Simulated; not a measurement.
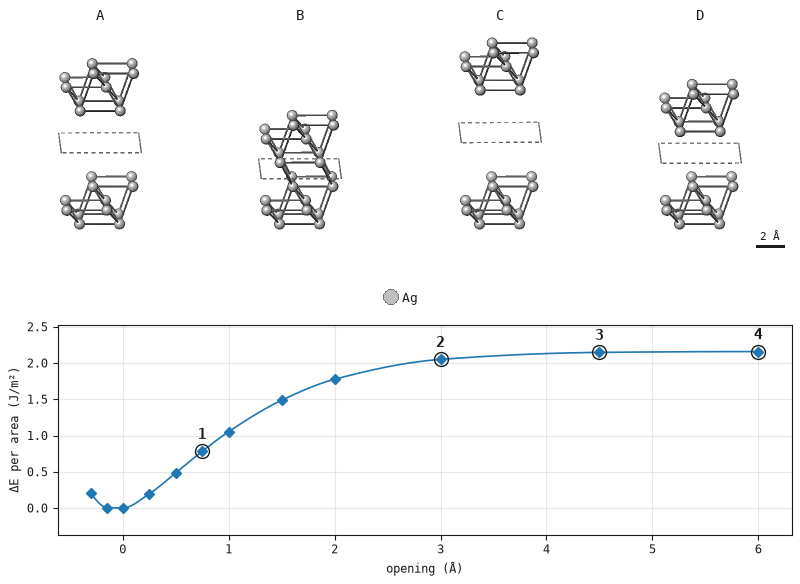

Energy scan for crystalline Ag (Im-3m), in which the crystal is pulled apart rigidly along the normal of the (−1 1 2) plane of the conventional cell, at a cut between a plane of Ag below and one of Ag above, 1.35 Å apart. One cut stands in each cell, which starts 9.5 Å high; nothing is relaxed, and the dashed outline marks the cut. The frames are shuffled; the numbered points of the plot belong to them. The picture is a ball-and-stick view of the layers on both sides of the cut, seen from the side, nearly along the cut plane.

Level of theory: DFT r2SCAN, scalar-relativistic, plane waves, PAW. Set-up: plane-wave cutoff 500 eV; k-point mesh 16 × 10 × 5; occupations gaussian; smearing width 0.15 eV; no spin polarisation. Energies (free energies at the smearing named) are counted from the cell as listed in its source, which wasn't relaxed.

Match the frames to the points.

Point 1 is frame B (the opening 0.75 Å, 0.781 J/m²); 2 is frame D (the opening 3.00 Å, 2.050 J/m²); 3 is frame A (the opening 4.50 Å, 2.146 J/m²); 4 is frame C (the opening 6.00 Å, 2.158 J/m²). At the widest opening, 6.00 Å, the energy has risen by 2.158 J/m², where the curve has levelled off: this is the ideal work of separation, the sum of the two unrelaxed surface energies of a slab 9.5 Å thick. The steepest rise lies between 0.50 Å and 0.75 Å, with a mean traction of about 12 GPa. Pressing the cut together by 0.30 Å costs 0.203 J/m².

Timing: 12 of the runs behind this (r2SCAN single point; inputs of 7 atoms) needed 68 s to 1.8 min of wall time each (median 78 s), on 2 threads of AMD EPYC 9R45 (Zen 5). Launch command: `dft run input.yaml --threads 2 --pin off --max-ram 5120MiB --backend cpu --events-out ev --progress --plain --runs-dir out`. The hosts were shared, so the times are rough. The program was a development build.
